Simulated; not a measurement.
## Band-structure calculation of InSe (part 1 of 2)

- system: InSe (8 atoms in the cell)
- method: DFT PBEsol, spin-orbit coupling, plane waves, PAW

The structure derives from a Materials Project entry. Figures and captions count atoms from 1; the log counts them from 0 in places.

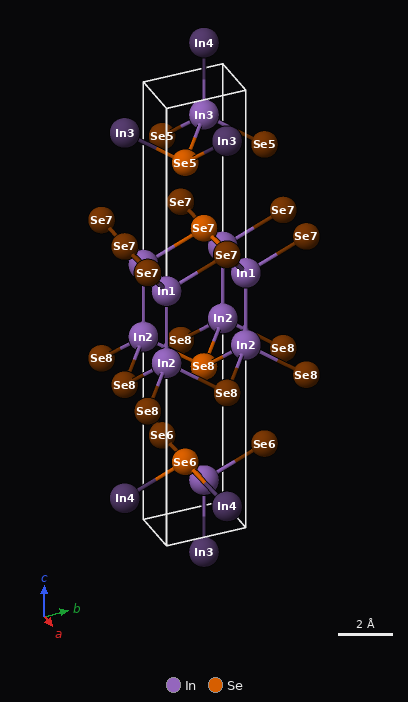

Figure 1. The input geometry (ball-and-stick view of the cell of the calculation, seen slightly off an axis; neighbours outside the cell are drawn fainter; atoms are numbered from 1 in the order of the input). Near neighbours in the crystal (not all of them lie inside the picture): In has 1 In at 2.78 Å and 3 Se at 2.64 Å; Se has 3 In at 2.64 Å.

### Input
```yaml
crystal:
  lattice:
    - [4.0083553013, 0.0, 0.0]
    - [-2.0041776507, 3.4713375183, 0.0]
    - [0.0, 0.0, 16.8662894687]
  atoms:
    - { symbol: In, position: [0.0, 0.0, 0.5823131418] }
    - { symbol: In, position: [0.0, 0.0, 0.4176868582] }
    - { symbol: In, position: [0.3333333333, 0.6666666667, 0.9176933171] }
    - { symbol: In, position: [0.3333333333, 0.6666666667, 0.0823066829] }
    - { symbol: Se, position: [0.6666666667, 0.3333333333, 0.8419436797] }
    - { symbol: Se, position: [0.6666666667, 0.3333333333, 0.1580563203] }
    - { symbol: Se, position: [0.3333333333, 0.6666666667, 0.6580510013] }
    - { symbol: Se, position: [0.3333333333, 0.6666666667, 0.3419489987] }
basis:
  ecutwfc: 420
kpoints:
  mp_grid: { grid: [12, 12, 2] }
  band_path:
    path:
      - [[0.0, 0.0, 0.0], [0.5, 0.0, 0.0], [0.33333333, 0.33333333, 0.0], [0.0, 0.0, 0.0], [0.0, 0.0, 0.5], [0.5, 0.0, 0.5], [0.33333333, 0.33333333, 0.5], [0.0, 0.0, 0.5]]
      - [[0.5, 0.0, 0.5], [0.5, 0.0, 0.0]]
      - [[0.33333333, 0.33333333, 0.5], [0.33333333, 0.33333333, 0.0]]
    npoints: 10
hamiltonian:
  xc: pbesol
scf:
  occupations: { method: gaussian, width: 0.02 }
output:
  forces: true
  stress: true
  eigenvalues: true
  populations: true
  dos: { projected: true, de: 0.02 }
  bader: false
magnetization:
  noncollinear: true
  spin_orbit: true
```

Run as:
```bash
dft run input.yaml --threads 4 --pin off --max-ram 10240MiB --backend cpu --events-out ev --progress --plain --runs-dir out
```

### What the program printed
```
Engine: dft, x86_64-unknown-linux-gnu
Pseudopotentials: kind: paw_fr
Pseudopotential: In, paw_fr, valence charge 13, recommended cutoff 420 eV (normal), In.paw#standard-fr
Pseudopotential: Se, paw_fr, valence charge 16, recommended cutoff 420 eV (normal), Se.paw#standard-fr
Functional definition: PBEsol
  exchange = pbesol_x
  correlation = pbesol_c
non-collinear run that drives no moment, with spin-orbit: no starting moment large enough to seed its density (crystal.atoms[].spin), no starting occupations that ask for one, no magnetisation constraint and no magnetic field, so the semilocal B_xc is pinned to zero
Crystal: 8 atoms, lattice volume = 234.684 Å³
Basis set: ecut = 420 eV, 4629 PW (Γ), exchange–correlation on 54×54×240 points (8 copies of the dense FFT grid, shifted against one another)
Bands: 140, of which v1, the nominal top of the filled ones, is band 116 counted from 1 (115 counted from 0)
Symmetry: 12 space group operations + 12 with time reversal
Magnetic group: BNS 187.210 (UNI 1440), of the structure as read, at distance tolerance 6.2e-5 Å
k-points: 38 of 288 (time reversal used)
Projection manifold: j_resolved (fully-relativistic pseudo-atomic orbitals)
Non-local potential: In, projectors of the file, l = 0: 2, l = 1: 4, l = 2: 4, l = 3: 4
Non-local potential: Se, projectors of the file, l = 0: 2, l = 1: 4, l = 2: 6, l = 3: 2
PAW form: soft (Blöchl's): semilocal exchange-correlation on the pseudo side does not see the compensation charge
PAW frozen core: In, regenerated for the run's functional, and the local potential with it (the file was generated under x = pbe(κ = 0.804, μ = 0.2195149727645171), c = pbe(β = 0.06672455060314922))
PAW frozen core: Se, regenerated for the run's functional, and the local potential with it (the file was generated under x = pbe(κ = 0.804, μ = 0.2195149727645171), c = pbe(β = 0.06672455060314922))
PAW one-centre angular grid: In, 590 points (default); XC on 64 Gauss nodes
PAW one-centre angular grid: Se, 590 points (default); XC on 96 Gauss nodes
Initial density: superposition of atomic densities (chi_scale 0.1, normalization cell, long waves kept (reshape's long-wave potential 0.71 eV rms))
Initial wavefunctions: pseudopotential atomic-orbital guess
Functional: x = pbesol(κ = 0.804, μ = 0.12345679012345678), c = pbesol(β = 0.046)
SCF iter   1: F=—  HF=-43816.118556 eV  |F-HF|=—  |Δ(HF+E_count)|=         —  Δρ=5.03e-2  dr2=3.19e1  dr2_m=0.00e0 (ungated)  ethr=3.10e-3  |M|=0.00e0 ∫|m|=0.00e0 μB  |m|>n=0.0e0 m-floor=0.0e0 τ_xc=0.0e0  β_m=0.30  ⟨swp⟩=7.2  Hψ=23887  notcnv=0  defer=157
preconditioner: auto → Resta (q_TF=auto, 2.426 Å⁻¹)  ε∞=3.1  [insulator: Δε(μ)=0.154 eV  Ē_g=14.539 eV  σ=0.020 eV  W_gap=1.00  n_scr=66 (ndim 8)  ℏωp=21.1 eV  f_vac=0.031  D(μ)=0.00/eV (n_scr^D=0)  ε∞_Penn≈3.1]
spin=Noncollinear: Resta preconditioning applied to the charge; magnetization (m_x, m_y, m_z) channels mix plain (no charge-response kernel on spin).
SCF iter   2: F=—  HF=-43811.312097 eV  |F-HF|=—  |Δ(HF+E_count)|=    4.81e0  Δρ=2.40e-2  dr2=3.44e0  dr2_m=0.00e0 (ungated)  ethr=3.10e-3  |M|=0.00e0 ∫|m|=0.00e0 μB  |m|>n=0.0e0 m-floor=0.0e0 τ_xc=0.0e0  β_m=0.37  ⟨swp⟩=3.0  Hψ=9567  notcnv=0  defer=630
SCF iter   3: F=—  HF=-43810.592781 eV  |F-HF|=—  |Δ(HF+E_count)|=   7.19e-1  Δρ=1.30e-2  dr2=3.46e-1  dr2_m=0.00e0 (ungated)  ethr=2.96e-3  |M|=0.00e0 ∫|m|=0.00e0 μB  |m|>n=0.0e0 m-floor=0.0e0 τ_xc=0.0e0  β_m=0.60  ⟨swp⟩=2.4  Hψ=6576  notcnv=0  defer=620
SCF iter   4: F=—  HF=-43810.470280 eV  |F-HF|=—  |Δ(HF+E_count)|=   1.23e-1  Δρ=2.41e-3  dr2=4.56e-2  dr2_m=0.00e0 (ungated)  ethr=2.98e-4  |M|=0.00e0 ∫|m|=0.00e0 μB  |m|>n=0.0e0 m-floor=0.0e0 τ_xc=0.0e0  β_m=0.59  ⟨swp⟩=3.5  Hψ=7375  notcnv=0  defer=620
SCF iter   5: F=—  HF=-43810.463103 eV  |F-HF|=—  |Δ(HF+E_count)|=   7.18e-3  Δρ=8.42e-4  dr2=4.15e-3  dr2_m=0.00e0 (ungated)  ethr=3.93e-5  |M|=0.00e0 ∫|m|=0.00e0 μB  |m|>n=0.0e0 m-floor=0.0e0 τ_xc=0.0e0  β_m=0.80  ⟨swp⟩=2.9  Hψ=9069  notcnv=0  defer=620
SCF iter   6: F=—  HF=-43810.464354 eV  |F-HF|=—  |Δ(HF+E_count)|=   1.25e-3  Δρ=3.87e-4  dr2=1.61e-3  dr2_m=0.00e0 (ungated)  ethr=3.58e-6  |M|=0.00e0 ∫|m|=0.00e0 μB  |m|>n=0.0e0 m-floor=0.0e0 τ_xc=0.0e0  β_m=0.79  ⟨swp⟩=2.5  Hψ=8082  notcnv=0  defer=620
SCF iter   7: F=—  HF=-43810.464149 eV  |F-HF|=—  |Δ(HF+E_count)|=   2.05e-4  Δρ=1.36e-4  dr2=1.98e-4  dr2_m=0.00e0 (ungated)  ethr=1.39e-6  |M|=0.00e0 ∫|m|=0.00e0 μB  |m|>n=0.0e0 m-floor=0.0e0 τ_xc=0.0e0  β_m=0.90  ⟨swp⟩=2.0  Hψ=5602  notcnv=0  defer=620
SCF iter   8: F=—  HF=-43810.464138 eV  |F-HF|=—  |Δ(HF+E_count)|=   1.02e-5  Δρ=3.79e-5  dr2=1.16e-5  dr2_m=0.00e0 (ungated)  ethr=1.71e-7  |M|=0.00e0 ∫|m|=0.00e0 μB  |m|>n=0.0e0 m-floor=0.0e0 τ_xc=0.0e0  β_m=0.84  ⟨swp⟩=2.0  Hψ=5616  notcnv=0  defer=620
SCF iter   9: F=—  HF=-43810.464167 eV  |F-HF|=—  |Δ(HF+E_count)|=   2.85e-5  Δρ=1.00e-5  dr2=9.34e-7  dr2_m=0.00e0 (ungated)  ethr=9.99e-9  |M|=0.00e0 ∫|m|=0.00e0 μB  |m|>n=0.0e0 m-floor=0.0e0 τ_xc=0.0e0  β_m=0.83  ⟨swp⟩=2.0  Hψ=9021  notcnv=0  defer=620
SCF iter  10: F=—  HF=-43810.464167 eV  |F-HF|=—  |Δ(HF+E_count)|=   1.63e-7  Δρ=4.47e-6  dr2=1.69e-7  dr2_m=0.00e0 (ungated)  ethr=8.05e-10  |M|=0.00e0 ∫|m|=0.00e0 μB  |m|>n=0.0e0 m-floor=0.0e0 τ_xc=0.0e0  β_m=0.74  ⟨swp⟩=2.0  Hψ=8956  notcnv=0  defer=620
SCF iter  11: F=-43810.464167 eV  HF=-43810.464167 eV  |F-HF|=5.48e-9  |Δ(HF+E_count)|=   3.94e-9  Δρ=1.36e-6  dr2=6.84e-9  dr2_m=0.00e0 (ungated)  ethr=8.62e-11  |M|=0.00e0 ∫|m|=0.00e0 μB  |m|>n=0.0e0 m-floor=0.0e0 τ_xc=0.0e0  ⟨swp⟩=12.1  Hψ=25134  notcnv=0
SCF 1 converged in 11 iterations: F = -43810.464167 eV  dr2 = 6.84e-9
  greatest PAW one-centre occupation: 0.999 electrons in one spin orbital (limit 2), on the Se atom at site 6 (counted from 0), in its partial waves of l = 2
```

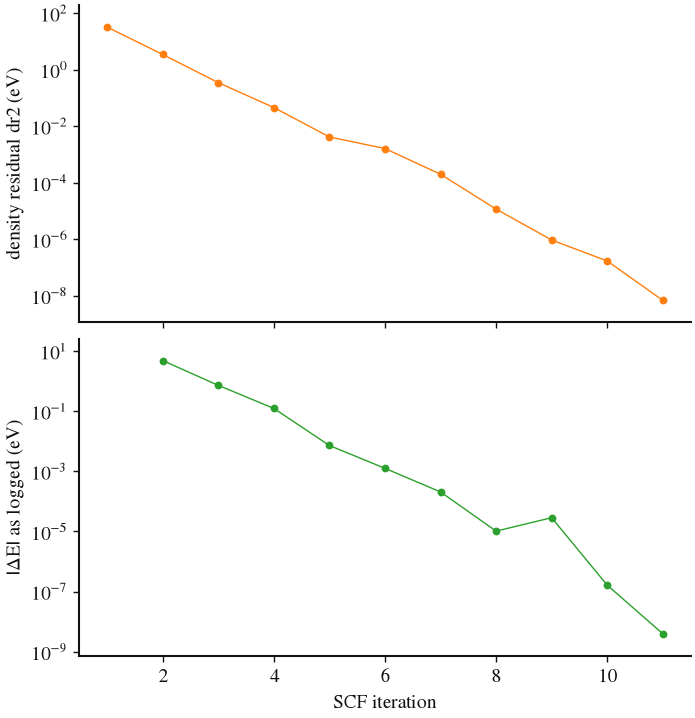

Figure 2. Convergence of the self-consistent field: density residual dr2 and size of the energy change against the SCF iteration. The residual falls at every step.

```
NSCF: frozen V_eff on 93 k-points
SCF converged after 11 iterations
Magnetization: |M| = 0.0000 μB,  M = (+0.0000, +0.0000, +0.0000) μB
Absolute magnetization: 0.0000 μB (∫|m|)
  site 0: m = (+0.0000, +0.0000, +0.0000) μB, |m| = 0.0000 μB  (R = 1.09 Å)
  site 1: m = (+0.0000, +0.0000, +0.0000) μB, |m| = 0.0000 μB  (R = 1.09 Å)
  site 2: m = (+0.0000, +0.0000, +0.0000) μB, |m| = 0.0000 μB  (R = 1.09 Å)
  site 3: m = (+0.0000, +0.0000, +0.0000) μB, |m| = 0.0000 μB  (R = 1.09 Å)
  site 4: m = (+0.0000, +0.0000, +0.0000) μB, |m| = 0.0000 μB  (R = 1.09 Å)
  site 5: m = (+0.0000, +0.0000, +0.0000) μB, |m| = 0.0000 μB  (R = 1.09 Å)
  site 6: m = (+0.0000, +0.0000, +0.0000) μB, |m| = 0.0000 μB  (R = 1.09 Å)
  site 7: m = (+0.0000, +0.0000, +0.0000) μB, |m| = 0.0000 μB  (R = 1.09 Å)
Free energy (F): -43810.464167 eV
Harris-Foulkes:  -43810.464167 eV  (|F-HF|=5.48e-9)
Internal energy: -43810.464167 eV  (E = F + TS)
E sigma→0 (E₀):  -43810.464167 eV
Fermi energy:    7.281687 eV
--- Per-component energies (eV) ---
  E_band       = -1846.235506
  E_kinetic    = 1446.747416
  E_local      = -15854.151372  (includes V_loc(G=0)·N_el)
  E_nonlocal   = -895.692748
  E_hartree    = 7294.642028
  E_xc         = -1266.163068
  E_vxc        = -790.214770  (∫ρ·V_xc dr)
  E_paw        = -23818.153914  (= ΣΔE_a)
  E_vpaw       = -342.209630  (= ΣTr[D̂ρ^β])
  E_aug_tail   = -0.002315  (compensation charges beyond the density's cutoff)
  E_ewald      = -10722.695120
  E_core_change = 5.004928  (= ΣΔE_core)
  E_smearing   = -0.000000  (= −TS)
  E_closure    = -0.000000  (closes the sum)
  Σ components = -43810.464167   (vs F -43810.464167, Δ=0.00e0)
--- Forces (eV/Å), atoms counted from 1 ---
  atom   1  In     0.00000000     0.00000000    -0.00556575
  atom   2  In     0.00000000     0.00000000     0.00556575
  atom   3  In     0.00000000     0.00000000     0.00564177
  atom   4  In     0.00000000     0.00000000    -0.00564177
  atom   5  Se    -0.00000000    -0.00000000     0.00519493
  atom   6  Se    -0.00000000    -0.00000000    -0.00519493
  atom   7  Se    -0.00000000    -0.00000000    -0.00516458
  atom   8  Se    -0.00000000    -0.00000000     0.00516458
  max |Σ_I F_I| component: 3.47e-17 eV/Å
--- Stress (GPa, compression-positive) ---
       -0.033370      -0.000000       0.000000
       -0.000000      -0.033370       0.000000
        0.000000       0.000000      -0.052735
  P = ⅓ Tr σ = -0.0398 GPa (-0.398 kbar)
--- Band table (eV; the first three rows and the last of 38) ---
```

The PBEsol single point with spin-orbit coupling behind this (8 atoms in its input) took 2.6 min on 4 threads of Intel Xeon 6975P-C (Granite Rapids), with a peak memory of 4.7 GiB. The host was shared, and the program was a development build.
